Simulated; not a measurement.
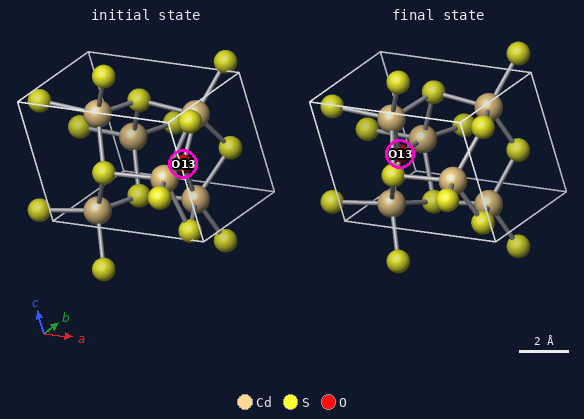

The two relaxed end points of a path for a defect cell of composition Cd6S6O (13 atoms in the cell). A ball-and-stick model of the simulation cell (origin moved), seen slightly off an axis. The moving atom is ringed, with any periodic copies. Bonds to atoms that aren't drawn are left out.

All numbers below come from DFT PBE, scalar-relativistic, plane waves, PAW.

Input file:
```yaml
crystal:
  lattice:
    - [0.0, 0.0, -6.8307328207]
    - [-6.2959774503, 3.6349842757, 0.0]
    - [6.2959774503, 3.6349842758, 0.0]
  atoms:
    - { symbol: Cd, position: [0.4992373063, 1.0000255105, 0.3359998987] }
    - { symbol: Cd, position: [0.4992197882, 0.6640237816, 0.6639941431] }
    - { symbol: Cd, position: [0.499196632, 0.336018569, -1.3568e-06] }
    - { symbol: Cd, position: [1.0027280337, 0.294209867, 0.2942480313] }
    - { symbol: Cd, position: [1.0026911236, 0.9999679725, 0.7057465098] }
    - { symbol: Cd, position: [1.0027485433, 0.7057323957, 7.6886e-06] }
    - { symbol: S, position: [0.1237783256, 0.9999796594, 0.3794136655] }
    - { symbol: S, position: [0.1237664453, 0.6205730414, 0.6205953416] }
    - { symbol: S, position: [0.1237626937, 0.379372402, 1.3568e-06] }
    - { symbol: S, position: [0.6181028519, 0.3312904274, 0.3312648717] }
    - { symbol: S, position: [0.6180843306, 1.0000203406, 0.6687277976] }
    - { symbol: S, position: [0.6181019327, 0.6687503029, -6.4147e-06] }
    - { symbol: O, position: [0.9896639617, -3.17022e-05, -1.09909e-05] }
basis:
  ecutwfc: 420
  xc_grid: 2
kpoints:
  mp_grid: { grid: [2, 2, 2], shift: [0.0, 0.0, 0.0] }
hamiltonian:
  xc: pbe
scf:
  occupations: { method: gaussian, width: 0.02 }
output:
  forces: true
neb:
  images: 5
  f_tol: 0.05
  max_iterations: 70
  order_check: false
  final_atoms:
    - { symbol: Cd, position: [0.5027280337, 0.9999618357, 0.294209867] }
    - { symbol: Cd, position: [0.5027485433, 0.7057247071, 0.7057323957] }
    - { symbol: Cd, position: [0.5026911236, 0.2942214627, -3.20275e-05] }
    - { symbol: Cd, position: [0.999196632, 0.3360199258, 0.336018569] }
    - { symbol: Cd, position: [0.9992197882, 1.0000296386, 0.6640237816] }
    - { symbol: Cd, position: [0.9992373063, 0.6640256119, 2.55105e-05] }
    - { symbol: S, position: [0.1181028519, 1.0000255557, 0.3312904274] }
    - { symbol: S, position: [0.1181019327, 0.6687567176, 0.6687503029] }
    - { symbol: S, position: [0.1180843306, 0.331292543, 2.03406e-05] }
    - { symbol: S, position: [0.6237626937, 0.3793710452, 0.379372402] }
    - { symbol: S, position: [0.6237664453, 0.9999776998, 0.6205730414] }
    - { symbol: S, position: [0.6237783256, 0.6205659939, -2.03406e-05] }
    - { symbol: O, position: [0.4896639617, -2.07112e-05, -3.17022e-05] }
```

Run as
```bash
dft run input.yaml --threads 4 --pin off --max-ram 8192MiB --backend cpu --events-out ev --progress --plain --runs-dir out
```

Question: Predict the minimum-energy path and its barrier.

Answer: The two ends have the same energy, and the highest point, image 3, lies 0.97 eV above the start. The O atom travels furthest, 3.42 Å from end to end, along −a, on a straight line. At the highest image its nearest neighbour (Cd) is 2.61 Å away, against 2.14 Å at the start, and the surrounding atoms stand up to 0.17 Å off the mean of their end positions. The band converged in 5 iterations. The largest component of the band force went from 0.7 to 0.033 eV/Å. The climbing image converged on the top of the path. Its curvatures weren't checked.

Energies of the converged images:

```json
{"image": "0", "path (Å)": "0.00", "E (eV)": "0.000"}
{"image": "1", "path (Å)": "0.53", "E (eV)": "0.146"}
{"image": "2", "path (Å)": "1.06", "E (eV)": "0.617"}
{"image": "3", "path (Å)": "1.59", "E (eV)": "0.975"}
{"image": "4", "path (Å)": "2.27", "E (eV)": "0.580"}
{"image": "5", "path (Å)": "2.95", "E (eV)": "0.120"}
{"image": "6", "path (Å)": "3.62", "E (eV)": "0.000"}
```

The geometry at the top of the path:

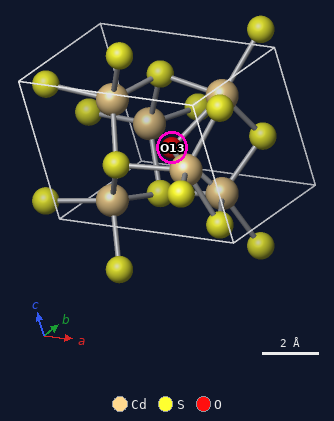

Limits of the set-up: the k-point mesh may be coarse for a cell with partly filled bands; the periodic images lie only 6.8 Å apart, so the values are limited by the cell's size.

Timing: the PBE path search behind this (13 atoms in its input) took 3.8 min of wall time on 4 threads of AMD EPYC (Zen 3), with a peak memory of 1.9 GiB. The host was shared, so the time is rough. The program was a development build.
